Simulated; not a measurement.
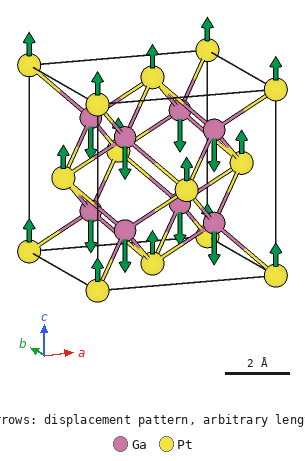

Phonons of crystalline Ga$_{2}$Pt, space group Fm-3m (No. 225), at the zone centre. The optical levels lie at 152 (×3), 159 (×3) cm⁻¹. One mode is drawn. The green arrows are the displacements of the atoms (eigenvector over the root of the mass), of arbitrary overall length and sign. Style: ball-and-stick. Shown: the conventional cell (4 times the calculation's cell), slightly off an axis. Lengths and directions refer to the drawn axes.

Theory: DFT PBE, scalar-relativistic, plane waves, PAW. (plane-wave cutoff 420 eV; k-point mesh 14 × 14 × 14; occupations fermi dirac; smearing width 0.15 eV; no spin polarisation)

The frequencies depend somewhat on the k-mesh and the smearing.

Which of these frequencies is the drawn mode's?

Answer. The level at 152 cm⁻¹. This is the T₁u mode (triply degenerate; one member of the set is drawn), the lowest optical level, infrared-active by symmetry. The Ga sublattice moves against the Pt sublattice, along c; the kinetic energy is shared as Ga 58 %, Pt 42 %. The crystal is a metal, so free carriers screen the infrared response.

Timing: a run of the PBE phonon calculation behind this took 19 min of wall time on one thread of Intel Xeon Platinum 8375C (Ice Lake), with a peak memory of 2 GiB. Launch command: `dft run input.yaml --threads 1 --pin off --max-ram 2560MiB --backend cpu --events-out ev --progress --plain --runs-dir out`. The host was shared with other jobs. The program was a development build.
